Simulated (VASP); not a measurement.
# CsLiMoO$_{4}$: optical-spectrum calculation (part 2 of 4)

CsLiMoO$_{4}$ (F-43m, 7 atoms in the cell); Kohn-Sham DFT of a periodic cell, PBEsol, VASP PAW PBE potentials, recommended, no spin polarisation (VASP 6.6.1); cutoff 520 eV, 6×6×6 k-mesh, Gaussian smearing of 0.03 eV. The structure derives from a Materials Project entry.

Geometry of the input (Å; fractional positions):
```
0.0000  4.2015  4.2015
4.2015  0.0000  4.2015
4.2015  4.2015  0.0000
Cs 0.7500  0.7500  0.7500
Li 0.5000  0.5000  0.5000
Mo 0.2500  0.2500  0.2500
O  0.8861  0.3713  0.3713
O  0.3713  0.3713  0.8861
O  0.3713  0.8861  0.3713
O  0.3713  0.3713  0.3713
```

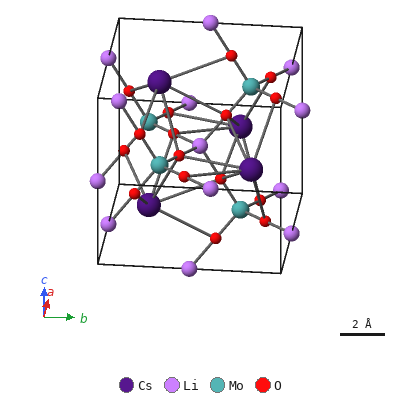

Fig. 1: The structure as given in the input (ball-and-stick view of the cell 4 times as large as that of the calculation, set on its symmetry axes, seen at an oblique angle). An atom can appear more than once, as a periodic image.

### Parts of OUTCAR, continued
```
 k-point     5 :       0.1667    0.1667    0.0000
  band No.  band energies     occupation
      1     -61.1061      2.00000
      2     -41.7834      2.00000
      3     -35.5117      2.00000
      4     -35.5117      2.00000
      5     -35.5117      2.00000
      6     -20.1427      2.00000
      7     -16.8374      2.00000
      8     -16.3479      2.00000
      9     -16.3243      2.00000
     10     -16.3243      2.00000
     11      -6.9760      2.00000
     12      -6.9700      2.00000
     13      -6.9700      2.00000
     14      -4.2345      2.00000
     15      -4.0787      2.00000
     16      -4.0787      2.00000
     17      -4.0454      2.00000
     18      -3.9885      2.00000
     19      -3.0840      2.00000
     20      -2.2842      2.00000
     21      -2.0809      2.00000
     22      -2.0809      2.00000
     23      -1.1122      2.00000
     24      -1.0394      2.00000
     25      -1.0394      2.00000
     26       3.5981      0.00000
     27       3.7493      0.00000
     28       4.1174      0.00000
     29       5.6134      0.00000
     30       5.6837      0.00000
     31       5.6837      0.00000
     32       6.8078      0.00000
     33       7.0401      0.00000
     34       7.0401      0.00000
     35       7.6845      0.00000
     36       8.0162      0.00000
     37      10.2918      0.00000

 [... the levels of 10 k-points are left out ...]

 k-point    16 :      -0.3333    0.5000    0.1667
  band No.  band energies     occupation
      1     -61.1061      2.00000
      2     -41.7835      2.00000
      3     -35.5118      2.00000
      4     -35.5118      2.00000
      5     -35.5118      2.00000
      6     -20.1345      2.00000
      7     -16.7616      2.00000
      8     -16.4428      2.00000
      9     -16.3224      2.00000
     10     -16.3200      2.00000
     11      -7.0289      2.00000
     12      -6.9920      2.00000
     13      -6.9762      2.00000
     14      -4.4098      2.00000
     15      -4.4063      2.00000
     16      -4.2604      2.00000
     17      -3.9535      2.00000
     18      -3.8363      2.00000
     19      -2.7812      2.00000
     20      -2.0110      2.00000
     21      -1.7392      2.00000
     22      -1.5413      2.00000
     23      -1.3672      2.00000
     24      -1.3145      2.00000
     25      -1.3038      2.00000
     26       3.5561      0.00000
     27       3.9995      0.00000
     28       4.9793      0.00000
     29       5.4797      0.00000
     30       5.5097      0.00000
     31       5.7811      0.00000
     32       6.4351      0.00000
     33       7.4006      0.00000
     34       7.4842      0.00000
     35       7.7155      0.00000
     36       8.0497      0.00000
     37       8.4740      0.00000
 [bands above 37 left out]

------------------------ aborting loop because EDIFF is reached ----------------------------------------

  FORCE on cell =-STRESS in cart. coord.  units (eV):
  Direction    XX          YY          ZZ          XY          YZ          ZX
  --------------------------------------------------------------------------------------
  -------------------------------------------------------------------------------------
  Total        0.0900399      0.0900399      0.0900399     -0.0000000     -0.0000000      0.0000000
  in kB        0.9725420      0.9725420      0.9725420     -0.0000000     -0.0000000      0.0000000
  external PRESSURE =       0.9725420 kB  Pullay stress =       0.0000000 kB

 VOLUME and BASIS-vectors are now :
 -----------------------------------------------------------------------------
  energy-cutoff  :      520.00
  volume of cell :      148.33
      direct lattice vectors                 reciprocal lattice vectors
     0.000000000  4.201480830  4.201480830    -0.119005660  0.119005660  0.119005660
     4.201480830  0.000000000  4.201480830     0.119005660 -0.119005660  0.119005660
     4.201480830  4.201480830  0.000000000     0.119005660  0.119005660 -0.119005660

 POSITION                                       TOTAL-FORCE (eV/Angst)
 -----------------------------------------------------------------------------------
      6.30222      6.30222      6.30222        -0.000000     -0.000000     -0.000000
      4.20148      4.20148      4.20148        -0.000000     -0.000000     -0.000000
      2.10074      2.10074      2.10074        -0.000000     -0.000000     -0.000000
      3.12006      5.28290      5.28290         0.001870     -0.001870     -0.001870
      5.28290      5.28290      3.12006        -0.001870     -0.001870      0.001870
      5.28290      3.12006      5.28290        -0.001870      0.001870     -0.001870
      3.12006      3.12006      3.12006         0.001870      0.001870      0.001870
 -----------------------------------------------------------------------------------
    total drift:                               -0.000000     -0.000000     -0.000000

  FREE ENERGIE OF THE ION-ELECTRON SYSTEM (eV)
  ---------------------------------------------------
  free  energy   TOTEN  =       -50.7997580440 eV

  energy  without entropy=      -50.7997580440  energy(sigma->0) =      -50.79975804

 electrical conductivity sigma (Mega S m-1) (frequency dependency in vasprun.xml)
  --------------------------------------------------------------------------------------
       0.000       0.000      -0.000
      -0.000       0.000      -0.000
       0.000      -0.000       0.000

  frequency dependent IMAGINARY DIELECTRIC FUNCTION (independent particle, no local field effects) density-density
     E(ev)      X         Y         Z        XY        YZ        ZX
  --------------------------------------------------------------------------------------------------------------
     0.00000     0.00000     0.00000     0.00000     0.00000     0.00000     0.00000
     0.97193     0.00850     0.00850     0.00850     0.00000     0.00000     0.00000
     1.94386     0.02039     0.02039     0.02039     0.00000     0.00000     0.00000
     2.91579     0.04479     0.04479     0.04479     0.00000    -0.00000     0.00000
     3.88772     0.14252     0.14252     0.14252     0.00000    -0.00000     0.00000
     4.85965     4.60306     4.60306     4.60306     0.00000     0.00000     0.00000
     5.83159     2.17571     2.17571     2.17571    -0.00000     0.00000     0.00000
     6.80352     3.18932     3.18932     3.18932    -0.00000    -0.00000    -0.00000
     7.77545     3.64960     3.64960     3.64960    -0.00000    -0.00000     0.00000
     8.74738     3.02573     3.02573     3.02573     0.00000     0.00000     0.00000
     9.71931     3.12168     3.12168     3.12168     0.00000    -0.00000    -0.00000
    10.69124     1.17739     1.17739     1.17739     0.00000     0.00000    -0.00000
    11.66317     1.33126     1.33126     1.33126    -0.00000     0.00000    -0.00000
    12.63510     1.02784     1.02784     1.02784    -0.00000    -0.00000     0.00000
    13.60703     1.78853     1.78853     1.78853    -0.00000    -0.00000    -0.00000
    14.57896     3.94573     3.94573     3.94573    -0.00000    -0.00000    -0.00000
    15.55089     1.43624     1.43624     1.43624     0.00000     0.00000     0.00000
    16.52283     0.95092     0.95092     0.95092    -0.00000     0.00000     0.00000
    17.49476     0.71348     0.71348     0.71348     0.00000     0.00000     0.00000
    18.46669     0.73259     0.73259     0.73259    -0.00000     0.00000     0.00000
    19.43862     0.57467     0.57467     0.57467     0.00000     0.00000     0.00000
    20.41055     0.51613     0.51613     0.51613     0.00000     0.00000     0.00000
    21.38248     0.42189     0.42189     0.42189     0.00000     0.00000     0.00000
    22.35441     0.22894     0.22894     0.22894     0.00000     0.00000     0.00000
    23.32634     0.14887     0.14887     0.14887     0.00000     0.00000     0.00000
    24.29827     0.09392     0.09392     0.09392     0.00000     0.00000     0.00000
    25.27020     0.08543     0.08543     0.08543     0.00000     0.00000     0.00000
    26.24213     0.03206     0.03206     0.03206     0.00000     0.00000     0.00000
    27.21407     0.01940     0.01940     0.01940     0.00000     0.00000     0.00000
    28.18600     0.01879     0.01879     0.01879     0.00000     0.00000     0.00000
    29.15793     0.02154     0.02154     0.02154     0.00000     0.00000     0.00000
    30.12986     0.02601     0.02601     0.02601     0.00000     0.00000     0.00000
    31.10179     0.02184     0.02184     0.02184     0.00000     0.00000     0.00000
    32.07372     0.02190     0.02190     0.02190     0.00000     0.00000     0.00000
    33.04565     0.01971     0.01971     0.01971     0.00000     0.00000     0.00000
    34.01758     0.02187     0.02187     0.02187     0.00000     0.00000     0.00000
    34.98951     0.01034     0.01034     0.01034     0.00000     0.00000     0.00000
    35.96144     0.00561     0.00561     0.00561     0.00000     0.00000     0.00000
    36.93337     0.00514     0.00514     0.00514     0.00000     0.00000     0.00000
    37.90531     0.01061     0.01061     0.01061     0.00000     0.00000     0.00000
    38.87724     0.13065     0.13065     0.13065     0.00000     0.00000    -0.00000
    39.84917     0.06720     0.06720     0.06720     0.00000     0.00000     0.00000
    40.82110     0.26648     0.26648     0.26648    -0.00000     0.00000     0.00000
    41.79303     0.05483     0.05483     0.05483     0.00000     0.00000     0.00000
    42.76496     0.02674     0.02674     0.02674     0.00000     0.00000     0.00000
    43.73689     0.00667     0.00667     0.00667     0.00000     0.00000     0.00000
    44.70882     0.00634     0.00634     0.00634     0.00000     0.00000     0.00000
    45.68075     0.01162     0.01162     0.01162     0.00000     0.00000     0.00000
    46.65268     0.02041     0.02041     0.02041     0.00000     0.00000     0.00000
    47.62461     0.02379     0.02379     0.02379     0.00000     0.00000     0.00000
    48.59654     0.01135     0.01135     0.01135     0.00000     0.00000     0.00000
    49.56848     0.01416     0.01416     0.01416     0.00000     0.00000     0.00000
    50.54041     0.01664     0.01664     0.01664     0.00000     0.00000     0.00000
    51.51234     0.01790     0.01790     0.01790     0.00000     0.00000     0.00000
    52.48427     0.01195     0.01195     0.01195     0.00000     0.00000     0.00000
    53.45620     0.00887     0.00887     0.00887     0.00000     0.00000     0.00000
    54.42813     0.01163     0.01163     0.01163     0.00000     0.00000     0.00000
    55.40006     0.02098     0.02098     0.02098     0.00000     0.00000     0.00000
    56.37199     0.01608     0.01608     0.01608     0.00000     0.00000     0.00000
    57.34392     0.00774     0.00774     0.00774     0.00000     0.00000     0.00000
    58.31585     0.00766     0.00766     0.00766     0.00000     0.00000     0.00000
    59.28778     0.00927     0.00927     0.00927     0.00000     0.00000     0.00000
    60.25972     0.00961     0.00961     0.00961     0.00000     0.00000     0.00000
    61.23165     0.00436     0.00436     0.00436     0.00000     0.00000     0.00000
    62.20358     0.00055     0.00055     0.00055     0.00000     0.00000     0.00000
    63.17551     0.00040     0.00040     0.00040     0.00000     0.00000     0.00000
    64.14744     0.00034     0.00034     0.00034     0.00000     0.00000     0.00000
    65.11937     0.00031     0.00031     0.00031     0.00000     0.00000     0.00000
    66.09130     0.00076     0.00076     0.00076     0.00000     0.00000     0.00000
    67.06323     0.00056     0.00056     0.00056     0.00000     0.00000     0.00000
    68.03516     0.00034     0.00034     0.00034     0.00000     0.00000     0.00000
    69.00709     0.00024     0.00024     0.00024     0.00000     0.00000     0.00000
    69.97902     0.00021     0.00021     0.00021     0.00000     0.00000     0.00000
    70.95096     0.00021     0.00021     0.00021     0.00000     0.00000     0.00000
    71.92289     0.00020     0.00020     0.00020     0.00000     0.00000     0.00000
    72.89482     0.00020     0.00020     0.00020     0.00000     0.00000     0.00000
    73.86675     0.00023     0.00023     0.00023     0.00000     0.00000     0.00000
    74.83868     0.00030     0.00030     0.00030     0.00000     0.00000     0.00000
    75.81061     0.00022     0.00022     0.00022     0.00000     0.00000     0.00000
    76.78254     0.00025     0.00025     0.00025     0.00000     0.00000     0.00000
    77.75447     0.00040     0.00040     0.00040     0.00000     0.00000     0.00000
    78.72640     0.00042     0.00042     0.00042     0.00000     0.00000     0.00000
    79.69833     0.00031     0.00031     0.00031     0.00000     0.00000     0.00000
    80.67026     0.00014     0.00014     0.00014     0.00000     0.00000     0.00000
    81.64220     0.00011     0.00011     0.00011     0.00000     0.00000     0.00000
    82.61413     0.00011     0.00011     0.00011     0.00000     0.00000     0.00000
    83.58606     0.00010     0.00010     0.00010     0.00000     0.00000     0.00000
    84.55799     0.00010     0.00010     0.00010     0.00000     0.00000     0.00000
    85.52992     0.00009     0.00009     0.00009     0.00000     0.00000     0.00000
    86.50185     0.00009     0.00009     0.00009     0.00000     0.00000     0.00000
    87.47378     0.00009     0.00009     0.00009     0.00000     0.00000     0.00000
    88.44571     0.00008     0.00008     0.00008     0.00000     0.00000     0.00000
    89.41764     0.00008     0.00008     0.00008     0.00000     0.00000     0.00000
    90.38957     0.00008     0.00008     0.00008     0.00000     0.00000     0.00000
    91.36150     0.00007     0.00007     0.00007     0.00000     0.00000     0.00000
    92.33344     0.00007     0.00007     0.00007     0.00000     0.00000     0.00000
    93.30537     0.00007     0.00007     0.00007     0.00000     0.00000     0.00000
    94.27730     0.00007     0.00007     0.00007     0.00000     0.00000     0.00000
    95.24923     0.00007     0.00007     0.00007     0.00000     0.00000     0.00000
    96.22116     0.00006     0.00006     0.00006     0.00000     0.00000     0.00000

  frequency dependent      REAL DIELECTRIC FUNCTION (independent particle, no local field effects) density-density
     E(ev)        X           Y           Z          XY          YZ          ZX
  --------------------------------------------------------------------------------------------------------------
     0.00000     3.17336     3.17336     3.17336     0.00000     0.00000     0.00000
     0.97193     3.21348     3.21348     3.21348     0.00000     0.00000     0.00000
     1.94386     3.34886     3.34886     3.34886    -0.00000    -0.00000     0.00000
     2.91579     3.64671     3.64671     3.64671    -0.00000     0.00000     0.00000
     3.88772     4.40972     4.40972     4.40972     0.00000     0.00000     0.00000
     4.85965     4.20452     4.20452     4.20452    -0.00000    -0.00000    -0.00000
     5.83159     1.60382     1.60382     1.60382     0.00000     0.00000     0.00000
     6.80352     3.01214     3.01214     3.01214     0.00000     0.00000     0.00000
     7.77545     3.32734     3.32734     3.32734     0.00000    -0.00000    -0.00000
     8.74738     0.31443     0.31443     0.31443    -0.00000     0.00000    -0.00000
     9.71931     0.69953     0.69953     0.69953    -0.00000     0.00000    -0.00000
    10.69124     0.68419     0.68419     0.68419    -0.00000    -0.00000    -0.00000
    11.66317     1.05561     1.05561     1.05561    -0.00000    -0.00000    -0.00000
    12.63510     1.21792     1.21792     1.21792    -0.00000    -0.00000    -0.00000
    13.60703     2.33622     2.33622     2.33622     0.00000     0.00000     0.00000
    14.57896     1.13833     1.13833     1.13833     0.00000     0.00000    -0.00000
    15.55089    -0.81044    -0.81044    -0.81044     0.00000     0.00000     0.00000
    16.52283    -0.25500    -0.25500    -0.25500    -0.00000    -0.00000     0.00000
    17.49476     0.08126     0.08126     0.08126    -0.00000    -0.00000     0.00000
    18.46669     0.10847     0.10847     0.10847    -0.00000    -0.00000    -0.00000
    19.43862     0.23697     0.23697     0.23697     0.00000     0.00000     0.00000
    20.41055    -0.01526    -0.01526    -0.01526     0.00000     0.00000     0.00000
    21.38248     0.20803     0.20803     0.20803    -0.00000     0.00000     0.00000
    22.35441     0.16598     0.16598     0.16598     0.00000     0.00000     0.00000
    23.32634     0.30495     0.30495     0.30495     0.00000     0.00000    -0.00000
    24.29827     0.38885     0.38885     0.38885     0.00000     0.00000     0.00000
    25.27020     0.45144     0.45144     0.45144     0.00000     0.00000     0.00000
    26.24213     0.52564     0.52564     0.52564     0.00000     0.00000     0.00000
    27.21407     0.60642     0.60642     0.60642     0.00000     0.00000    -0.00000
    28.18600     0.64534     0.64534     0.64534     0.00000     0.00000     0.00000
    29.15793     0.68353     0.68353     0.68353     0.00000     0.00000    -0.00000
    30.12986     0.72040     0.72040     0.72040     0.00000     0.00000    -0.00000
    31.10179     0.74412     0.74412     0.74412     0.00000     0.00000     0.00000
    32.07372     0.76558     0.76558     0.76558     0.00000     0.00000     0.00000
    33.04565     0.78947     0.78947     0.78947    -0.00000     0.00000    -0.00000
    34.01758     0.81750     0.81750     0.81750    -0.00000     0.00000    -0.00000
    34.98951     0.83320     0.83320     0.83320     0.00000     0.00000     0.00000
    35.96144     0.86304     0.86304     0.86304     0.00000     0.00000    -0.00000
    36.93337     0.90556     0.90556     0.90556     0.00000     0.00000    -0.00000
    37.90531     0.97361     0.97361     0.97361     0.00000     0.00000    -0.00000
    38.87724     1.26822     1.26822     1.26822    -0.00000    -0.00000     0.00000
    39.84917     0.71255     0.71255     0.71255    -0.00000     0.00000    -0.00000
    40.82110     1.08212     1.08212     1.08212     0.00000    -0.00000    -0.00000
    41.79303     0.68979     0.68979     0.68979     0.00000    -0.00000    -0.00000
    42.76496     0.73925     0.73925     0.73925     0.00000    -0.00000    -0.00000
    43.73689     0.79215     0.79215     0.79215     0.00000    -0.00000     0.00000
    44.70882     0.82562     0.82562     0.82562     0.00000    -0.00000     0.00000
    45.68075     0.84433     0.84433     0.84433     0.00000    -0.00000     0.00000
    46.65268     0.85986     0.85986     0.85986     0.00000    -0.00000     0.00000
    47.62461     0.85682     0.85682     0.85682    -0.00000    -0.00000    -0.00000
    48.59654     0.86874     0.86874     0.86874     0.00000     0.00000    -0.00000
    49.56848     0.87243     0.87243     0.87243     0.00000     0.00000    -0.00000
    50.54041     0.88290     0.88290     0.88290     0.00000    -0.00000    -0.00000
    51.51234     0.88749     0.88749     0.88749     0.00000    -0.00000    -0.00000
    52.48427     0.88761     0.88761     0.88761     0.00000    -0.00000    -0.00000
    53.45620     0.89381     0.89381     0.89381     0.00000     0.00000     0.00000
```

Cost: the VASP run behind this (7 atoms in its input) took 62 s on 2 MPI ranks of Intel Xeon Platinum 8488C (Sapphire Rapids). Command: `mpirun -np 2 vasp_std > vasp.out`. The host was shared with other jobs, which can slow a run.
